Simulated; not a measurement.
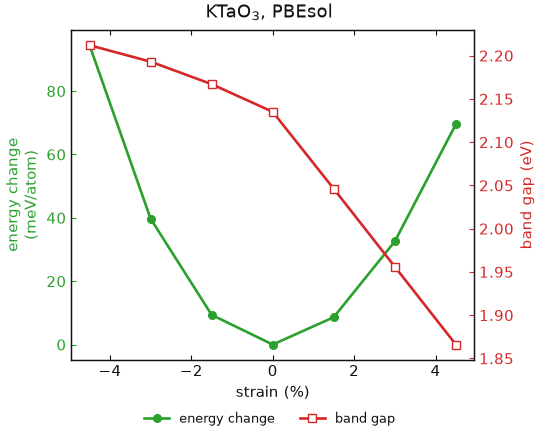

Method: energy, stress and cell of a relaxed crystal along a series of strains, atoms and what the cell freedom names relaxed within the symmetry; plane waves with PAW datasets, Γ-centred k mesh; energies extrapolated to zero smearing. Level: PBEsol, no spin polarisation.

- wave cutoff: 420 eV
- k mesh: 8×8×8
- occupations: Gaussian
- smearing width: 0.02 eV
- strain kind: biaxial in the ab plane
- cell freedom: length and tilt of c free

Cell as given: a = 3.986 Å, b = 3.986 Å, c = 3.986 Å, α = 90.00°, β = 90.00°, γ = 90.00°; 5 atoms.

**Figure.** Energy change and band gap against strain for KTaO₃, space group Pm-3m (No. 221).

The energy rises on both sides of the starting structure, which is therefore the lowest of these points. The energy change is 94.47 meV/atom at strain −4.5 % and 69.54 meV/atom at 4.5 %; the lowest computed point is at strain 0.0 % (0.00 meV/atom), in a single well. The band gap stays open and runs from 2.212 eV at strain −4.5 % to 1.866 eV at 4.5 %.

Wall time of the runs with 5 atoms in the input: PBEsol single point, 4 s; PBEsol cell relaxation (6 runs), 41 to 56 s each. They ran on one thread of Arm Neoverse V1. This isn't a like-for-like benchmark. The hosts were shared with other jobs. The program was a development build.
